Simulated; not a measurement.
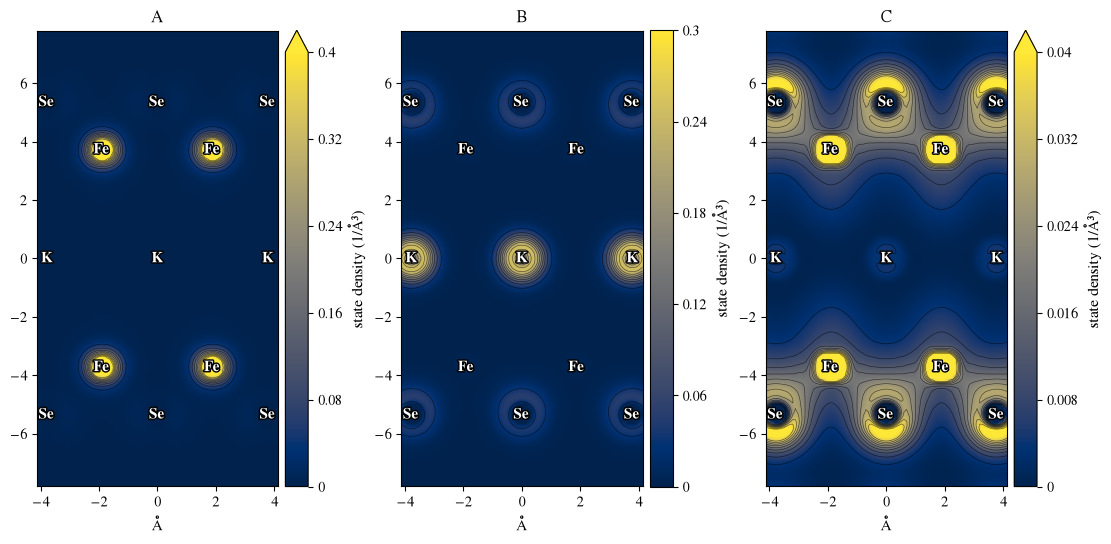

KFe$_{2}$Se$_{2}$: densities of the states in three energy windows, on the (010) plane of the conventional cell.

Space group I4/mmm; spin-polarised. Net moment 6.1 μB in the 5-atom cell of the calculation; other magnetic orders weren't tried. The cell comes from a database of computed structures, not from a measurement.

Method: DFT PBE, scalar-relativistic, plane waves, PAW.

Core electrons are frozen (PAW), so the fields are smoothed inside the atomic spheres.

### Match the panels to the energy ranges (zero at the Fermi level): −14.7 to −12.8 eV, −6.0 to −4.0 eV and 0.0 to +1.2 eV.

Panel A: 0.0 to +1.2 eV, the empty states just over the Fermi level, mainly Fe 3d (85 %) and Se 4p (10 %).
Panel B: −14.7 to −12.8 eV, a separate group of bands (semicore or deep states), mainly K 3p (60 %) and Se 4s (35 %).
Panel C: −6.0 to −4.0 eV, the lower third of the occupied valence band, mainly Se 4p (60 %), Fe 3d (25 %) and Fe 4s (10 %).
The characters are Löwdin shares on a minimal set of atomic orbitals.

Timing: of two timed runs behind this (inputs of 5 atoms), the shorter took 27 s of wall time and the longer 88 s, on 2 threads of Arm Neoverse N1. Launch command: `dft run input.yaml --threads 2 --pin off --max-ram 4096MiB --backend cpu --events-out ev --progress --plain --runs-dir out`. The hosts were shared, and the program was a development build.
